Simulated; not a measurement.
# A point defect in Ge: what the electrons do

Supercell: a = 10.91 Å, b = 10.91 Å, c = 10.91 Å, α = 114.16°, β = 114.16°, γ = 100.46°.

All numbers below come from DFT PBE, scalar-relativistic, plane waves, PAW.

Core electrons are frozen (PAW), so the maps are meaningful between the atoms, not at the nuclei.

### 1. The defect

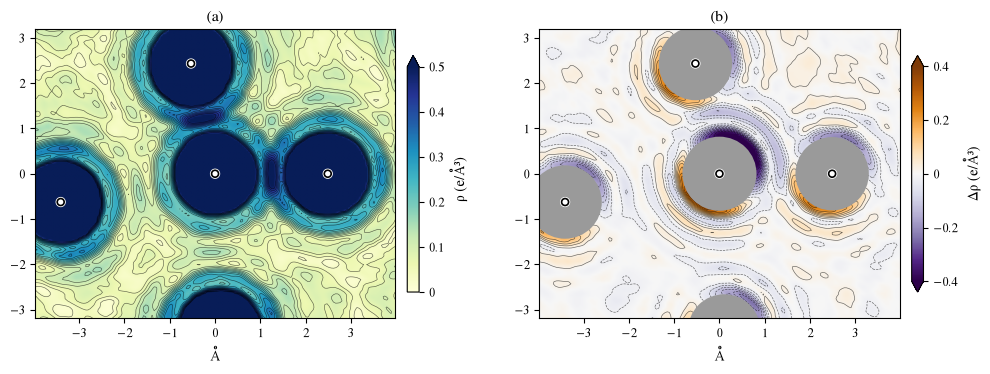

A point defect in Ge, in a 48-site supercell (relaxed): (a) valence pseudo-density and (b) its difference from the perfect crystal, on a plane through the defect site (centre) and two of its neighbours; periodic copies of the defect may show near the edges. Circles mark nuclei; grey discs cover the cores in (b).

Host space group P4_32_12; k mesh 2×2×2, Gaussian smearing of 0.05 eV; spin-polarised. The defect started at one place with small seeded moments; other sites and spin states weren't tried.

Which defect is it: Ga on a germanium site, interstitial Li or a germanium vacancy?

Ga on a germanium site: the site holds an atom whose density differs from that of its host twins. Counted by group (filled d shells left out), the cell holds 1 valence electron fewer than the perfect one, and no moment. The electron count is odd, yet no moment remains: both spins share partly filled bands (by smearing, or filled at some k-points only), which isn't shown to be the ground state.

### 2. States near the Fermi level

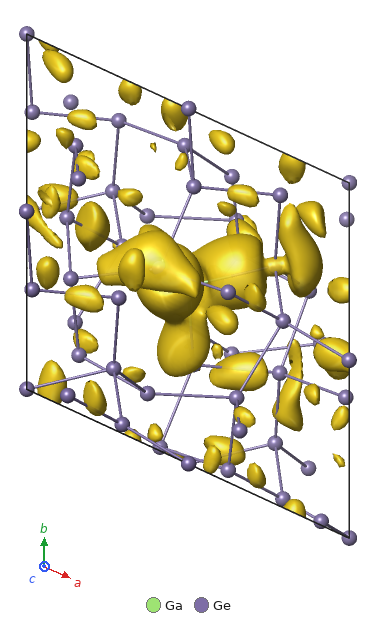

*Ga on a germanium site in Ge (48-site supercell, relaxed). Density of the Kohn–Sham states between −0.25 and +0.25 eV from the Fermi level, scaled to one electron: yellow surface at 0.003 1/Å³, in the supercell (defect at the centre) seen along the c axis.*

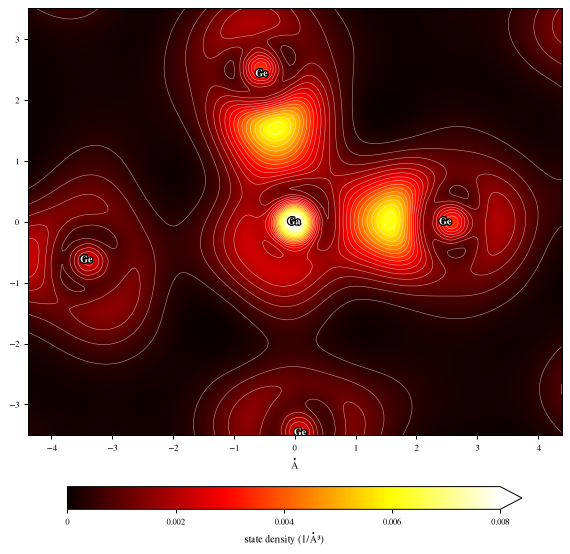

The same field as a map on a plane through the defect site (centre) and two of its neighbours; periodic copies of the defect may show near the edges.

Is this a localised defect state, and where does it sit?

The summed density of these states is spread over much of the cell: about 20 % lies on the five atoms within 2.6 Å of the site, out of 48.
Shares are sums over atomic cells sized by the Bader volumes.
Projected on a minimal set of atomic orbitals, a measure other than the cells, its character is Ge 4p (90 %).
The window holds 3.5 one-electron states a cell.
The perfect supercell's gap on this k mesh is 0.8 eV (semilocal functionals narrow gaps, and a coarse mesh can miss the band edges).
The defect cell has no gap at its Fermi level, and these states belong to a host band.

### 3. Changing the charge

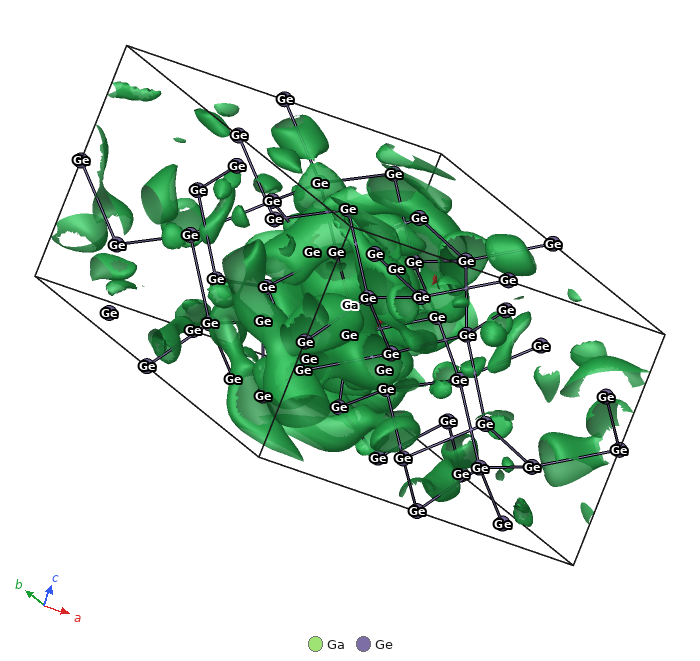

*Ga on a germanium site in Ge (48-site supercell, charge −1 at the neutral defect's positions). Change of density from the neutral defect, for each electron added, positive where density is gained: green surfaces at +0.002 and red ones at −0.002 1/Å³, in the supercell (defect at the centre) seen at an oblique angle (the regions close to the nuclei are left out). Cores are masked to 0.8 Å (Ga) and 0.8 Å (Ge).*

Host space group P4_32_12; k mesh 2×2×2, Gaussian smearing of 0.05 eV; spin-polarised; the charge is compensated by a uniform background, with no correction for the cell's size. The defect started at one place with small seeded moments; other sites and spin states weren't tried.

Does the defect hold the charge?

The map is the change of the whole density, so it holds the host's screening as well as the carrier: under 10 % of it stands above the even share that like atoms far from the site hold, and about 15 % lies on the five atoms within 2.6 Å of the site, out of 48. Shares are sums over atomic cells sized by the Bader volumes. Neither charge state keeps a moment in this calculation; in the one with an odd electron count both spins share partly filled bands, which isn't shown to be the ground state. The neutral cell has no gap at its Fermi level: its highest electrons sit in a partly filled band, so moments needn't be whole; PBE's narrow gaps, its spreading of carriers and the small cell can add to this.

Run times: 5 min (neutral defect), 30 s (perfect supercell), 8.1 min (state densities) and 4.5 min (charged defect), on 8 threads of Arm Neoverse V1 (shared host).
